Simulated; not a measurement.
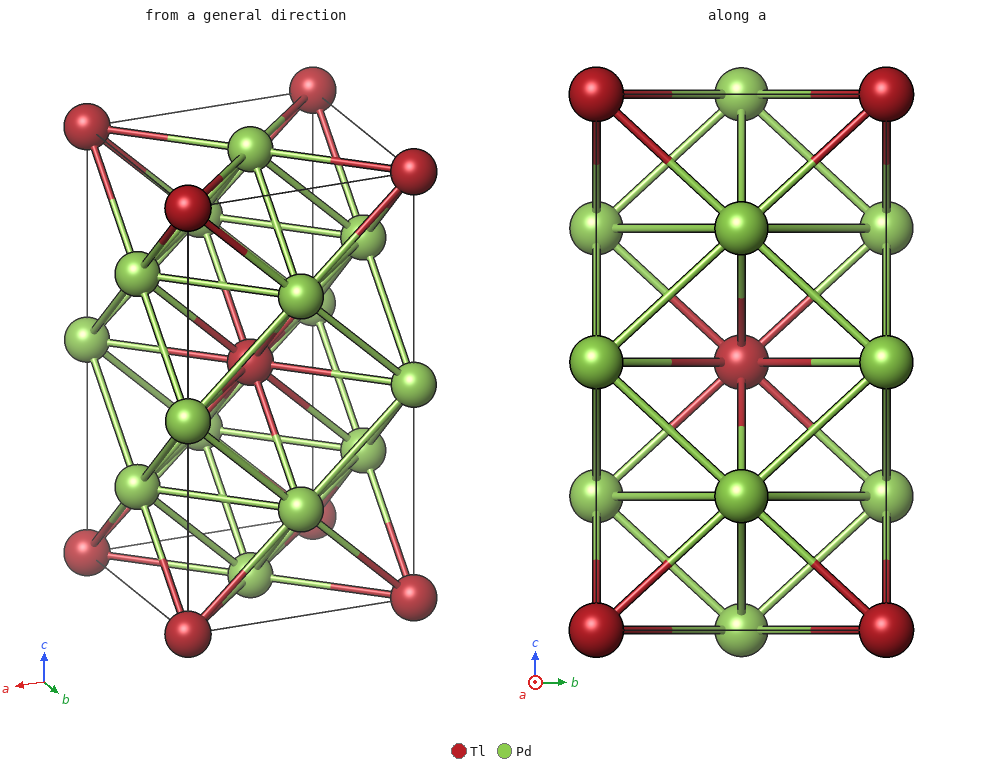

Ball-and-stick representation of a periodic structure, projected from a general direction and along the a axis. The frame is the conventional unit cell; atoms at its boundary are shown with their periodic copies.

Bonding distances used: Pd–Pd up to 3.11 Å, Pd–Tl up to 3.11 Å (cut-off distances).

> Determine the stoichiometry.

TlPd3. The cell holds 2 Tl, 6 Pd, counting shared atoms by their share.

> State the lattice type.

Body-centred tetragonal.

> Which space group does it belong to?

I4/mmm (No. 139), with Tl on 2a, Pd on 4d and Pd on 2b.

> Does the bonding give isolated units, chains, sheets or a framework?

The bonds build a three-dimensional framework.

Its origin is a structure as deposited in the Crystallography Open Database. Earlier steps of the study, as a rule a relaxation of our own, may have changed the cell and positions, so they can lie some per cent off the listed ones. It was run through an electronic-structure code as a DFT input.

Run time: the LDA single point behind this (4 atoms in its input) took 31 s (wall time) on one thread of Arm Neoverse V1, with a peak memory of 0.67 GiB. The host was shared, so the time is rough. The program was a development build.
